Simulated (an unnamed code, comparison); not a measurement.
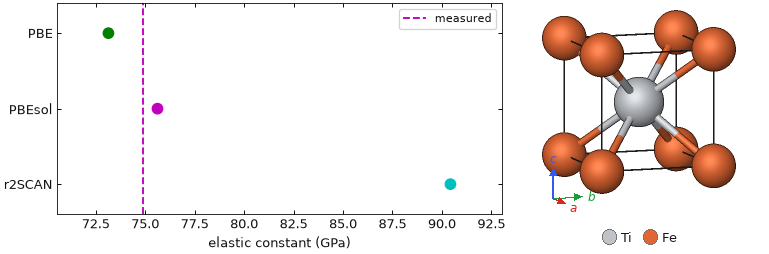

Plotted: elastic constant C44 by several levels of theory beside the measured value for FeTi (B2 (CsCl type)), space group Pm-3m (No. 221). The cell is drawn beside the plot.

Cell as given: a = 2.976 Å, b = 2.976 Å, c = 2.976 Å, α = 90.00°, β = 90.00°, γ = 90.00°; 2 atoms.

Method: density functional and related methods for the ideal system with static nuclei, beside a published experiment (unnamed code).

The measurement: ultrasonic resonance and velocity; literature value.

Settings: PBE: 420 eV, k mesh 14×14×14, own relaxed cell; PBEsol: 420 eV, k mesh 14×14×14, own relaxed cell; r2SCAN: 500 eV, k mesh 14×14×14, own relaxed cell.

Where a cell is printed it is the start; the values come from the cell relaxed at the level named.

What is the measured value?

The measured value is 74.9 GPa.

Which level comes nearest, and how far is each from the measurement?

Nearest: PBEsol. From nearest to farthest: PBEsol 75.62 (+1.0 %); PBE 73.14 (−2.3 %); r2SCAN 90.43 (+21 %) (values in GPa).

Caveats: measured value quoted from an earlier experiment; about the measurement: literature value quoted in a survey table; about the measurement and the calculation: same elastic constant of the same cubic B2 phase; measured adiabatic (ultrasonic), temperature not stated, against computed static; runs made as convergence tests (coarser mesh, lower cutoff, thinner slab) are left out here.

Notes kept with the whole set of runs made for this paper; some concern runs or levels that aren't shown here:
- The crystal is metallic or has a gap under 0.25 eV in these runs, so it is treated with smearing and without the long-range dipole term; phonons and elastic constants depend on mesh and smearing, which were not converged separately.
- The levels marked 'coarse k mesh' or 'cutoff lowered' are unconverged on purpose, to show what the saving costs.

Timing: 10 of the runs behind this (unnamed code; inputs of 2 atoms) took 2.5 s to 3.3 min of wall time each (median 26 s), on one thread of various Arm Neoverse and Intel Xeon processors (where recorded). For example: PBE cell relaxation (2 runs), 2.5 to 12 s each; PBEsol cell relaxation, 12 s; r2SCAN cell relaxation, 24 s; PBE elastic-constant run (2 runs), 9.3 to 82 s each; PBEsol elastic-constant run, 55 s; r2SCAN elastic-constant run, 3.3 min. Each time covers all that its run computed. Some hosts were shared, so the times are rough. The unnamed code was a development build.
